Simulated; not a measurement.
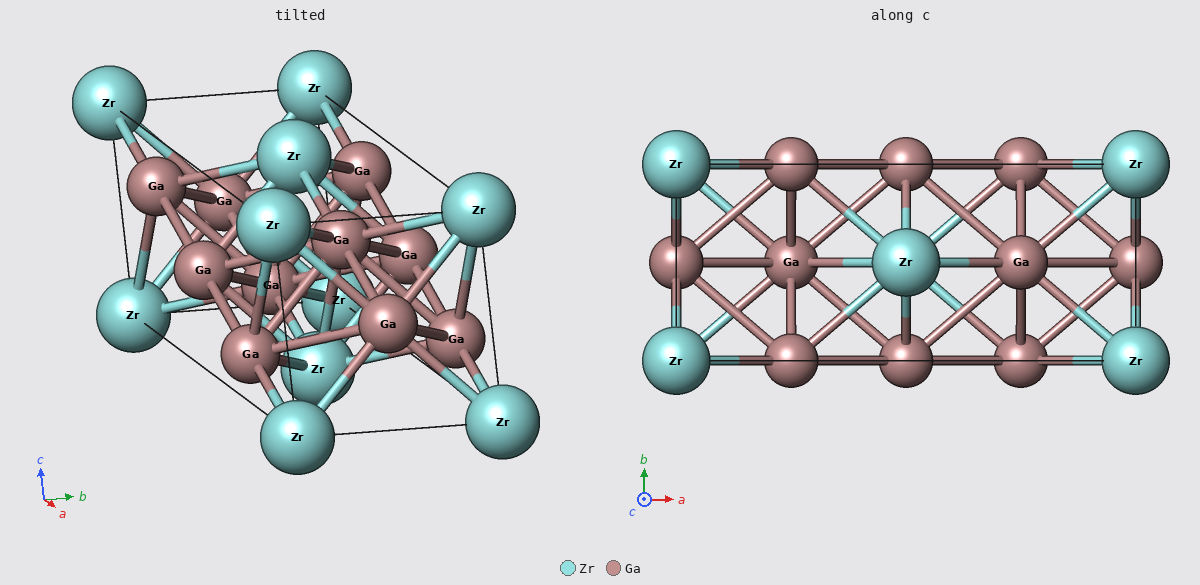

Shown here is a ball-and-stick view of the crystal, taken slightly off an axis and along the c axis. One conventional unit cell is framed, with atoms on its boundary repeated. Cell: a = 9.725 Å, b = 3.862 Å, c = 3.862 Å, α = 90.00°, β = 111.67°, γ = 90.00°.

Characterise what is shown.

Chemical formula ZrGa3. It is base-centred monoclinic, space group C2/m (No. 12). One cell contains 2 Zr, 6 Ga, 8 atoms in all. With all contacts inside bonding distance counted, the coordination numbers are Zr 12 and Ga 12.

It goes back to a structure based on an entry of the Crystallography Open Database. Later steps of the study changed the cell or its atoms. The atoms were relaxed in a fixed cell with DFT PBEsol, scalar-relativistic, plane waves, PAW.

Time and hardware: the PBEsol relaxation behind this (8 atoms in its input) took 1.9 min (wall time) on one thread of Arm Neoverse V2, with a peak memory of 0.95 GiB. The host was shared, and the program was a development build.
